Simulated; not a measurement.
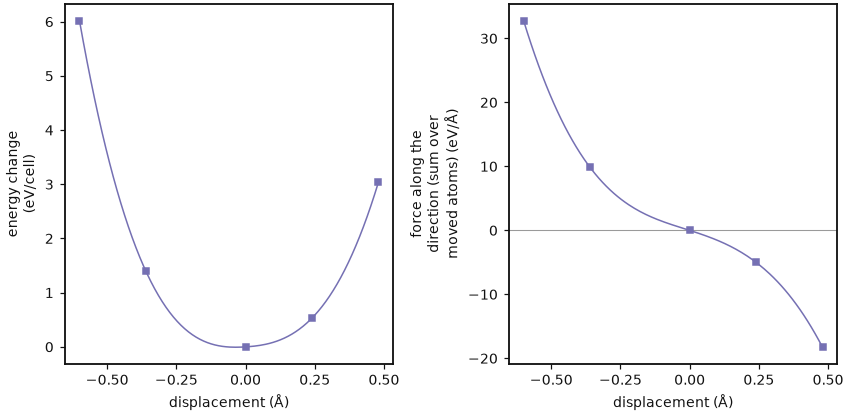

Caption: Energy change and force along the direction (sum over moved atoms) against displacement for SnO₂, space group P6_3/mmc (No. 194).

The energy rises on both sides of the starting structure, which is therefore the lowest of these points. The energy change is 6.02 eV/cell at displacement −0.60 Å and 3.04 eV/cell at 0.48 Å; the lowest computed point is at displacement 0.00 Å (0.00 eV/cell). The force along the direction (sum over moved atoms) falls from 32.8 eV/Å at displacement −0.60 Å to −18.3 eV/Å at 0.48 Å, and changes sign near 0.00 Å.

Computed with an electronic-structure code: one atom of a crystal moved along a line, all else fixed, by plane-wave density functional theory with PAW datasets, free energies less that of the undisturbed cell; scalar-relativistic. Level: PBE with D3(BJ), no spin polarisation.

wave cutoff 420 eV; k mesh 12×12×4; occupations Gaussian; smearing width 0.05 eV; k shift (0, 0, 0) (mesh steps); start relaxed; moved atom 1; direction (0, −0.8772, −0.4802) (Cartesian unit vector).

Starting cell:
```xyz
6
Lattice="3.2116 0.0000 0.0000 -1.6058 2.7813 0.0000 0.0000 0.0000 10.3428" Properties=species:S:1:pos:R:3 pbc="T T T"
Sn    0.0000    0.0000    5.1714
Sn    0.0000    0.0000    0.0000
O     1.6058    0.9271    4.1564
O     1.6058    0.9271    1.0150
O     0.0000    1.8542    6.1863
O     0.0000    1.8542    9.3278
```

Run times: 5 of the runs behind this (PBE+D3(BJ) single point; inputs of 6 atoms) needed 11 to 59 s of wall time each (median 47 s), on one thread of Arm Neoverse V1. Launch command: `dft run input.yaml --threads 1 --pin off --max-ram 2560MiB --backend cpu --events-out ev --progress --plain --runs-dir out`. The hosts were shared, and the program was a development build.
